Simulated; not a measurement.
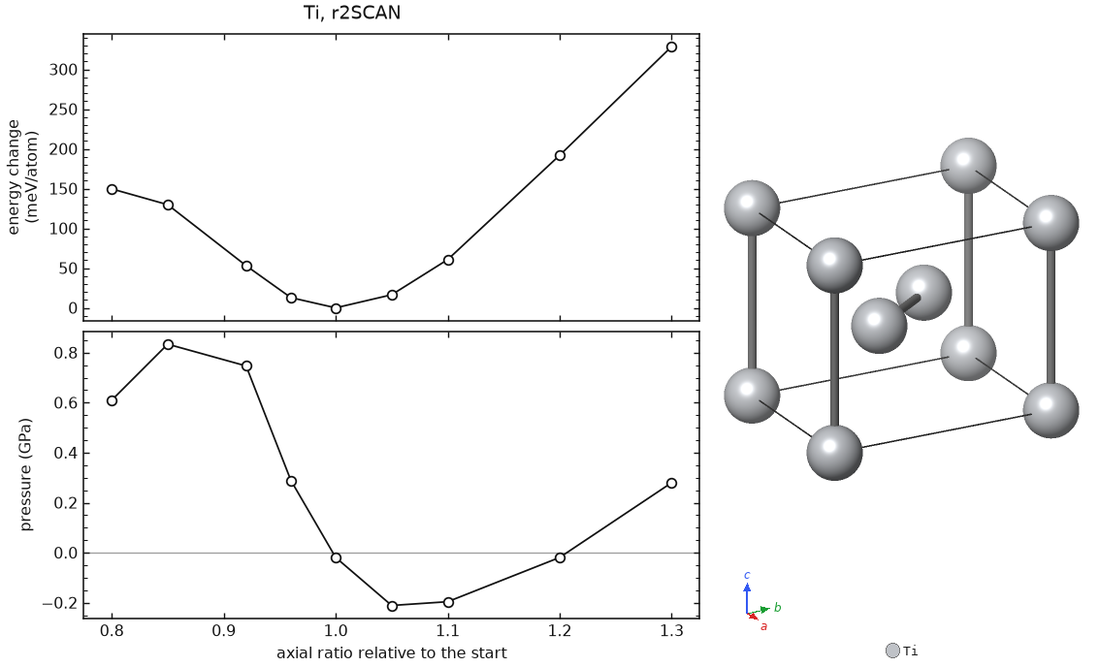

Plotted: energy change and pressure against relative axial ratio for Ti, space group P6/mmm (No. 191). The cell is drawn beside the plot.

The given structure:
```
CELL_PARAMETERS angstrom
4.56802 0.00000 0.00000
-2.28401 3.95602 0.00000
0.00000 0.00000 2.82456
ATOMIC_POSITIONS crystal
Ti 0.00000 0.00000 0.00000
Ti 0.33333 0.66667 0.50000
Ti 0.66667 0.33333 0.50000
```

Method: deformation of a crystal at fixed volume, lengths along the axis scaled against those across it, fractional coordinates fixed, by plane-wave density functional theory with PAW datasets, free energies less that of the undisturbed cell, pressure positive in compression; scalar-relativistic. Level: r2SCAN, no spin polarisation.

```tsv
setting	value
wave cutoff	500 eV
k mesh	12×12×18
occupations	Gaussian
smearing width	0.15 eV
k shift	(0, 0, 0) (mesh steps)
start	relaxed
path	axial
axis direction	(0, 0, 1) (Cartesian unit vector)
```

Where is the energy change lowest, and are there other minima?

Answer. The lowest computed point is at relative axial ratio 1.00 (0 meV/atom), and no other minimum shows.

How does the pressure vary with relative axial ratio?

Answer. It goes from 0.610 GPa at relative axial ratio 0.80 to 0.280 GPa at 1.30, not monotonically, with a high of 0.834 GPa at 0.85 and a low of −0.211 GPa at 1.05, and changes sign near 1.00 and 1.21.

Caveats: the atomic fractions, and in a volume scan the shape, are frozen while scaling, which makes layered, chain and framework solids too stiff.

Run times: 9 of the runs behind this (r2SCAN single point; inputs of 3 atoms) needed 41 to 75 s of wall time each (median 53 s), on one thread of Intel Xeon at 2.5 GHz (Skylake/Cascade Lake). Launch command: `dft run input.yaml --threads 1 --pin off --max-ram 2560MiB --backend cpu --events-out ev --progress --plain --runs-dir out`. The hosts were shared, so the times are rough. The program was a development build.
